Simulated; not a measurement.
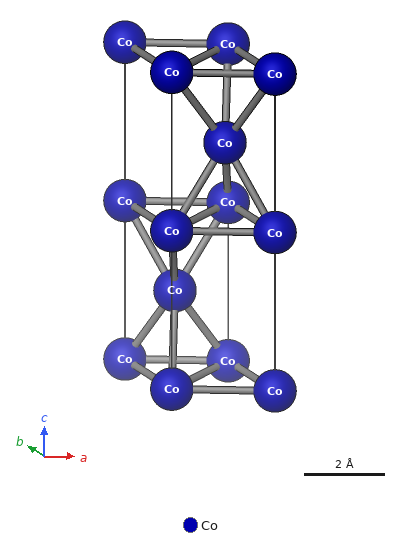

The input geometry (ball-and-stick view of the cell of the calculation, seen at an oblique angle).

# Single-point calculation, with input and output: Co (charge +0.5)

Co (P6₃/mmc, 4 atoms in the cell, total charge +0.5), computed with DFT, PBEsol, plane waves, PAW, spin-polarised.

The structure derives from a Materials Project entry. Some settings of this run were made unusual or wrong on purpose.

### The program's output
```
Engine: dft, aarch64-unknown-linux-gnu
Pseudopotentials: kind: paw
Pseudopotential: Co, paw, valence charge 17, recommended cutoff 420 eV (normal), Co.paw
Functional definition: PBEsol
  exchange = pbesol_x
  correlation = pbesol_c
Crystal: 4 atoms, lattice volume = 49.523 Å³
Basis set: ecut = 420 eV, 1007 PW (Γ), exchange–correlation on 36×36×120 points (8 copies of the dense FFT grid, shifted against one another)
Bands: 45, of which v1, the nominal top of the filled ones, is band 34 counted from 1 (33 counted from 0)
Symmetry: 24 space group operations
Space group: P63/mmc (ITA 194), of the structure as read, at distance tolerance 3.7e-5 Å
Magnetic group: BNS 194.263 (UNI 1493), of the structure as read, at distance tolerance 3.7e-5 Å
k-points: 305 of 4608
Non-local potential: Co, projectors of the file, l = 0: 3, l = 1: 2, l = 2: 3, l = 3: 1
PAW form: soft (Blöchl's): semilocal exchange-correlation on the pseudo side does not see the compensation charge
PAW frozen core: Co, regenerated for the run's functional, and the local potential with it (the file was generated under x = pbe(κ = 0.804, μ = 0.2195149727645171), c = pbe(β = 0.06672455060314922))
PAW one-centre angular grid: Co, 590 points (default); XC on 64 Gauss nodes
Initial density: superposition of atomic densities (chi_scale 0.1, normalization cell)
Starting moments: Σ|m| = 7.32 μB on 4 of 4 sites
Initial wavefunctions: pseudopotential atomic-orbital guess
Functional: x = pbesol(κ = 0.804, μ = 0.12345679012345678), c = pbesol(β = 0.046)
iter 1 solved again at ethr=4.99e-5 eV; its pass at ethr=3.10e-3 eV (dr2=3.37e-2 eV) is discarded
SCF iter   1: F=—  HF=-20376.773069 eV  |F-HF|=—  |Δ(HF+E_count)|=         —  Δρ=6.02e-2 (↑6.02e-2 ↓5.81e-2)  dr2=3.35e-2  dr2_m=1.57e0  M=7.736 μB ∫|m|=8.046 μB  β_m=0.30  ethr=4.99e-5  ⟨swp⟩=1.9  Hψ=121678  notcnv=0
Mixer restart at iter 1: flushing history
preconditioner: auto → Kerker (q_TF=auto, 2.873 Å⁻¹)  [metal: Δε(μ)=0.001 eV  Ē_g=7.557 eV  σ=0.100 eV  W_gap=0.01  n_scr=12 (ndim 8)  ℏωp=31.4 eV  f_vac=0.000  D(μ)=4.80/eV (n_scr^D=64)]
spin=Collinear: Kerker preconditioning applied to the charge; magnetization (m = ρ↑ − ρ↓) channel mixes plain (no charge-response kernel on spin).
SCF iter   2: F=—  HF=-20377.545226 eV  |F-HF|=—  |Δ(HF+E_count)|=   7.72e-1  Δρ=4.57e-2 (↑4.57e-2 ↓3.82e-2)  dr2=3.67e-2  dr2_m=7.85e-1  M=7.662 μB ∫|m|=8.048 μB  β_m=0.65  ethr=4.97e-5  ⟨swp⟩=1.6  Hψ=41233  notcnv=0
SCF iter   3: F=—  HF=-20378.985317 eV  |F-HF|=—  |Δ(HF+E_count)|=    1.44e0  Δρ=7.48e-3 (↑7.48e-3 ↓4.49e-3)  dr2=1.19e-2  dr2_m=7.47e-3  M=7.334 μB ∫|m|=7.978 μB  β_m=0.61  ethr=4.97e-5  ⟨swp⟩=2.6  Hψ=60580  notcnv=0  defer=702
SCF iter   4: F=—  HF=-20378.974479 eV  |F-HF|=—  |Δ(HF+E_count)|=   1.08e-2  Δρ=4.89e-3 (↑3.74e-3 ↓4.89e-3)  dr2=2.74e-2  dr2_m=1.25e-3  M=7.311 μB ∫|m|=7.969 μB  β_m=0.72  ethr=1.77e-5  ⟨swp⟩=2.0  Hψ=56475  notcnv=0  defer=1769
SCF iter   5: F=—  HF=-20378.991676 eV  |F-HF|=—  |Δ(HF+E_count)|=   1.72e-2  Δρ=1.19e-3 (↑1.19e-3 ↓1.09e-3)  dr2=1.26e-3  dr2_m=2.40e-4  M=7.267 μB ∫|m|=7.955 μB  β_m=0.86  ethr=1.77e-5  ⟨swp⟩=2.0  Hψ=39932  notcnv=0  defer=1293
SCF iter   6: F=—  HF=-20378.993288 eV  |F-HF|=—  |Δ(HF+E_count)|=   1.61e-3  Δρ=1.17e-3 (↑6.17e-4 ↓1.17e-3)  dr2=7.22e-4  dr2_m=4.30e-5  M=7.254 μB ∫|m|=7.955 μB  β_m=0.88  ethr=1.87e-6  ⟨swp⟩=2.0  Hψ=44794  notcnv=0  defer=1272
SCF iter   7: F=—  HF=-20378.993230 eV  |F-HF|=—  |Δ(HF+E_count)|=   5.82e-5  Δρ=7.43e-4 (↑4.98e-4 ↓7.43e-4)  dr2=4.01e-4  dr2_m=9.05e-6  M=7.253 μB ∫|m|=7.956 μB  β_m=0.79  ethr=1.07e-6  ⟨swp⟩=2.0  Hψ=37496  notcnv=0  defer=1238
SCF iter   8: F=—  HF=-20378.993140 eV  |F-HF|=—  |Δ(HF+E_count)|=   8.98e-5  Δρ=6.56e-5 (↑4.30e-5 ↓6.56e-5)  dr2=4.22e-6  dr2_m=5.34e-7  M=7.254 μB ∫|m|=7.957 μB  β_m=0.89  ethr=5.95e-7  ⟨swp⟩=2.0  Hψ=36905  notcnv=0  defer=1323
SCF iter   9: F=—  HF=-20378.993141 eV  |F-HF|=—  |Δ(HF+E_count)|=   7.19e-7  Δρ=3.09e-5 (↑1.57e-5 ↓3.09e-5)  dr2=3.98e-7  dr2_m=1.47e-7  M=7.253 μB ∫|m|=7.957 μB  β_m=0.95  ethr=6.25e-9  ⟨swp⟩=2.2  Hψ=39065  notcnv=0  defer=1321
SCF iter  10: F=—  HF=-20378.993141 eV  |F-HF|=—  |Δ(HF+E_count)|=   1.47e-7  Δρ=4.08e-5 (↑1.39e-5 ↓4.08e-5)  dr2=1.15e-6  dr2_m=9.20e-8  M=7.253 μB ∫|m|=7.957 μB  β_m=0.95  ethr=5.90e-10  ⟨swp⟩=2.2  Hψ=39553  notcnv=0  defer=1323
SCF iter  11: F=—  HF=-20378.993141 eV  |F-HF|=—  |Δ(HF+E_count)|=   4.79e-8  Δρ=6.21e-6 (↑6.21e-6 ↓4.64e-6)  dr2=6.02e-9  dr2_m=1.12e-8  M=7.253 μB ∫|m|=7.957 μB  β_m=0.91  ethr=5.90e-10  ⟨swp⟩=2.0  Hψ=36821  notcnv=0  defer=1323
SCF iter  12: F=-20378.993141 eV  HF=-20378.993141 eV  |F-HF|=3.82e-8  |Δ(HF+E_count)|=   6.19e-9  Δρ=9.03e-6 (↑1.65e-6 ↓9.03e-6)  dr2=4.69e-8  dr2_m=6.99e-9  M=7.253 μB ∫|m|=7.957 μB  ethr=8.92e-12  ⟨swp⟩=5.7  Hψ=104589  notcnv=0
SCF 1 converged in 12 iterations: F = -20378.993141 eV  dr2 = 4.69e-8
  greatest PAW one-centre occupation: 1.001 electrons in one spin orbital (limit 2), on the Co atom at site 2 (counted from 0), in its partial waves of l = 1
```

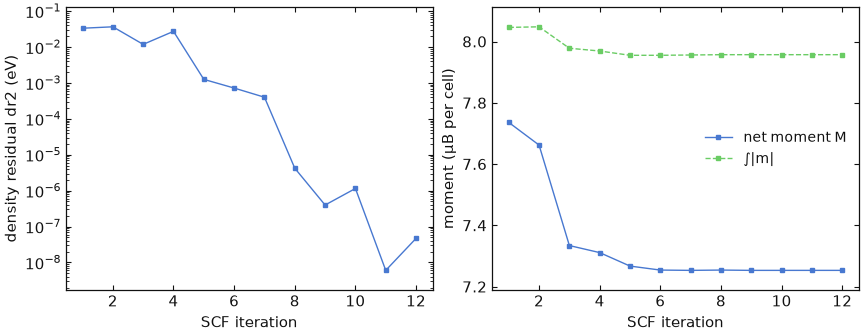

Convergence of the self-consistent field: density residual dr2 and magnetic moment against the SCF iteration. The residual falls unevenly and jumps up by a factor of two or more 3 times on the way down. The net moment goes from 7.7 to 7.3 μB per cell.

```
SCF converged after 12 iterations
Magnetization: 7.2527 μB (37.3764 up, 30.1236 down)
Absolute magnetization: 7.9579 μB (∫|ρ↑−ρ↓|, with the PAW one-centre terms)
Spin contamination: 0.1461 ħ² per cell (⟨S²⟩ above its minimum at these occupations)
Per-site moments (μB) at R_I (Å): [(1.8878905409897624, 1.0687406088837472), (1.8981046374846922, 1.0687406088837472), (1.8878905409897613, 1.0687406088837472), (1.898104637484692, 1.0687406088837474)]
Free energy (F): -20378.993141 eV
Harris-Foulkes:  -20378.993141 eV  (|F-HF|=3.82e-8)
Internal energy: -20378.971424 eV  (E = F + TS)
E sigma→0 (E₀):  -20378.982282 eV
Entropy (-TS):   -0.021717 eV (-5.429 meV/atom)
Fermi energy:    15.656318 eV
--- Per-component energies (eV) ---
  E_band       = -1175.039169
  E_kinetic    = 1788.486094
  E_local      = -12057.262197  (includes V_loc(G=0)·N_el)
  E_nonlocal   = 1814.603299
  E_hartree    = 5006.166552
  E_xc         = -619.416412
  E_vxc        = -802.638614  (∫ρ·V_xc dr)
  E_paw        = -5921.248306  (= ΣΔE_a)
  E_vpaw       = -1930.568125  (= ΣTr[D̂ρ^β])
  E_aug_tail   = 0.000242  (compensation charges beyond the density's cutoff)
  E_ewald      = -10391.054373
  E_core_change = 0.753677  (= ΣΔE_core)
  E_smearing   = -0.021717  (= −TS)
  E_closure    = -0.000000  (closes the sum)
  E_deformation_potential = 12.479361  (in the stress; not in F)
  Σ components = -20378.993141   (vs F -20378.993141, Δ=0.00e0)
--- Forces (eV/Å), atoms counted from 1 ---
  atom   1  Co    -0.00000000    -0.00000000     0.00000000
  atom   2  Co    -0.00000000    -0.00000000     0.00000000
  atom   3  Co     0.00000000    -0.00000000     0.00000000
  atom   4  Co     0.00000000     0.00000000    -0.00000000
  max |Σ_I F_I| component: 4.63e-18 eV/Å
--- Stress (GPa, compression-positive) ---
      -19.662444       0.000000       0.000000
        0.000000     -19.662444       0.000000
        0.000000       0.000000     -18.772168
  P = ⅓ Tr σ = -19.3657 GPa (-193.657 kbar)
--- Band table (eV; the first three rows and the last of 610) ---
  k-point 0 ↑: bands = ["-80.2209", "-80.2119", "-80.1944", "-80.1854", "-43.6842", "-43.6111", "-43.5475", "-43.5031", "-43.5031", "-43.4915", "-43.4915", "-43.4839", "-43.4839", "-43.4734", "-43.4723", "-43.4723", "7.5393", "9.5720", "9.5992", "11.0682", "12.9040", "12.9296", "13.0344", "13.0344", "13.0640", "13.0640", "13.1429", "13.2880", "13.2880", "13.3362", "13.3362", "13.7729", "13.7729", "14.0595", "14.0595", "14.3123", "14.3123", "14.6444", "14.6444", "15.6907", "20.8676", "29.1324", "29.1372", "36.3509", "36.9608"]
  k-point 1 ↑: bands = ["-80.2206", "-80.2124", "-80.1939", "-80.1857", "-43.6823", "-43.6166", "-43.5419", "-43.5028", "-43.5028", "-43.4925", "-43.4925", "-43.4829", "-43.4829", "-43.4752", "-43.4726", "-43.4726", "7.5750", "9.1610", "10.0051", "11.0606", "12.9024", "12.9975", "13.0403", "13.0403", "13.0703", "13.0703", "13.1345", "13.2768", "13.2768", "13.3251", "13.3251", "13.7869", "13.7869", "14.0475", "14.0475", "14.3306", "14.3306", "14.6344", "14.6344", "15.5097", "21.1211", "27.7232", "30.5856", "36.3720", "36.9200"]
  k-point 2 ↑: bands = ["-80.2199", "-80.2137", "-80.1926", "-80.1864", "-43.6770", "-43.6291", "-43.5293", "-43.5020", "-43.5020", "-43.4946", "-43.4946", "-43.4808", "-43.4808", "-43.4807", "-43.4734", "-43.4734", "7.6815", "8.7607", "10.3796", "11.0339", "12.9291", "13.0569", "13.0569", "13.0871", "13.0871", "13.1100", "13.1787", "13.2496", "13.2496", "13.2956", "13.2956", "13.8235", "13.8235", "14.0166", "14.0166", "14.3773", "14.3773", "14.6053", "14.6053", "15.0580", "21.7939", "26.3613", "32.0641", "36.4333", "36.7972"]
  k-point 304 ↓: bands = ["-77.9028", "-77.9028", "-77.8994", "-77.8994", "-41.4127", "-41.4127", "-41.3921", "-41.3921", "-41.3744", "-41.3744", "-41.3605", "-41.3605", "-41.3058", "-41.3058", "-41.2895", "-41.2895", "13.4354", "13.4354", "13.4784", "13.4784", "13.5127", "13.5127", "13.6208", "13.6208", "14.4169", "14.4169", "14.5088", "14.5088", "15.6266", "15.6266", "16.0601", "16.0601", "16.6015", "16.6015", "16.6909", "16.6909", "20.7928", "20.7928", "21.1574", "21.1574", "21.6892", "21.6892", "24.4158", "24.4158", "25.7949"]
```

This output came from the following input.

### Input
```yaml
crystal:
  lattice:
    - [2.6025237331, 0.0, 0.0]
    - [-1.3012618666, 2.2538516668, 0.0]
    - [0.0, 0.0, 8.4427313303]
  atoms:
    - { symbol: Co, position: [0.0, 0.0, 0.0], spin: 1.83 }
    - { symbol: Co, position: [0.3333333333, 0.6666666667, 0.25], spin: 1.83 }
    - { symbol: Co, position: [0.0, 0.0, 0.5], spin: 1.83 }
    - { symbol: Co, position: [0.6666666667, 0.3333333333, 0.75], spin: 1.83 }
basis:
  ecutwfc: 420
kpoints:
  mp_grid: { grid: [24, 24, 8] }
hamiltonian:
  xc: pbesol
scf:
  occupations: { method: gaussian, width: 0.1 }
  max_iter: 75
output:
  forces: true
  eigenvalues: true
  stress: true
magnetization:
  spin_polarized: true
total_charge: 0.5
```

Run as:
```bash
dft run input.yaml --threads 1 --pin off --max-ram 2560MiB --backend cpu --events-out ev --progress --plain --runs-dir out
```

### Outcome

| quantity | value |
| --- | --- |
| outcome | converged |
| space group (tolerance 0.01 Å) | P6₃/mmc (194) |
| electrons treated | 67.500 |
| free energy | −20378.9931 eV |
| Fermi energy | 15.656 eV |
| gap on the k-point mesh | none (metallic) |
| net moment of the cell | 7.25 μB |
| integrated absolute moment | 7.96 μB |
| pressure | −19.37 GPa |
| largest force (length of the vector) | under 0.001 eV/Å |
| hardware | 1 thread of Arm Neoverse V1, 24 GiB of memory available, shared host |
| wall time | 1.8 min |
| peak memory | 1.1 GiB |

### What went wrong

A setting was made wrong on purpose: a charge that the system can't hold (`total_charge`). So large a charge makes the cell unphysical, and its energy depends on the uniform background. The program still converged; that alone doesn't make its numbers results for the intended system.
